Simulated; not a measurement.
Given this structure:

```
Ti O
1.0
     4.54535    0.00000    0.00000
     0.00000    5.51962    0.00000
     0.00000    0.00000    4.90920
Ti O
4 8
Direct
  0.50000 0.67299 0.75000
  0.00000 0.82701 0.25000
  0.50000 0.32701 0.25000
  0.00000 0.17299 0.75000
  0.72855 0.61828 0.08135
  0.22855 0.88172 0.91865
  0.77145 0.88172 0.58135
  0.27145 0.61828 0.41865
  0.72855 0.38172 0.58135
  0.22855 0.11828 0.41865
  0.77145 0.11828 0.08135
  0.27145 0.38172 0.91865
```

> Characterise the structure given above.

Its composition is TiO$_{2}$. Space group Pbcn (No. 60), lattice primitive orthorhombic. Atoms per cell: 12 (4 Ti, 8 O). Ti bonds to six O in a distorted octahedral arrangement at 1.88 to 2.09 Å. About every O there are three Ti at 1.88 to 2.09 Å. Not all metal-metal contacts are counted. The bonds build a three-dimensional framework.

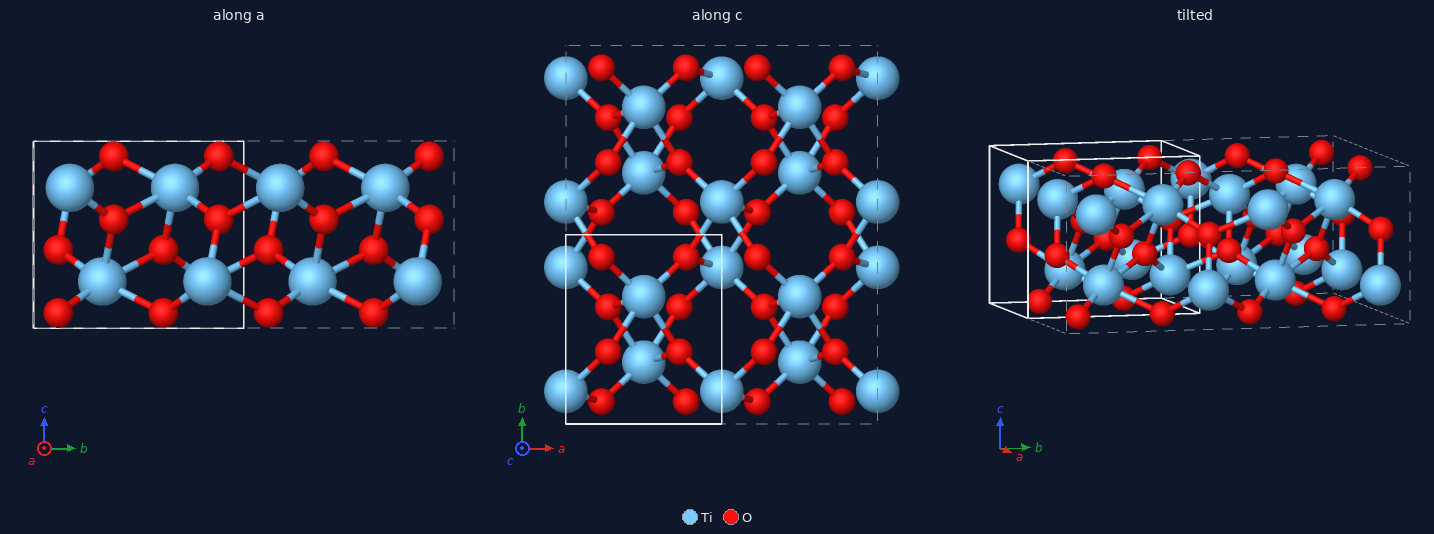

Crystal structure, ball-and-stick style, seen along the a axis, along the c axis and slightly off an axis. The solid box is one conventional unit cell, and 2×2×1 cells are shown.

Starting structure: a structure listed in the Materials Project. Earlier steps of the study may have refined or changed the cell and positions. It went into a calculation with the program.

At this level of theory the cell isn't at rest (compressed, at 4 GPa), so its distances can differ from those at equilibrium, the more so the softer the solid.

Cost: the PBE single point behind this (12 atoms in its input) needed 41 s of wall time on one thread of Arm Neoverse V2, with a peak memory of 0.57 GiB. The command was `dft run input.yaml --threads 1 --pin off --max-ram 2560MiB --backend cpu --events-out ev --progress --plain --runs-dir out`. The host was shared with other jobs. The program was a development build.
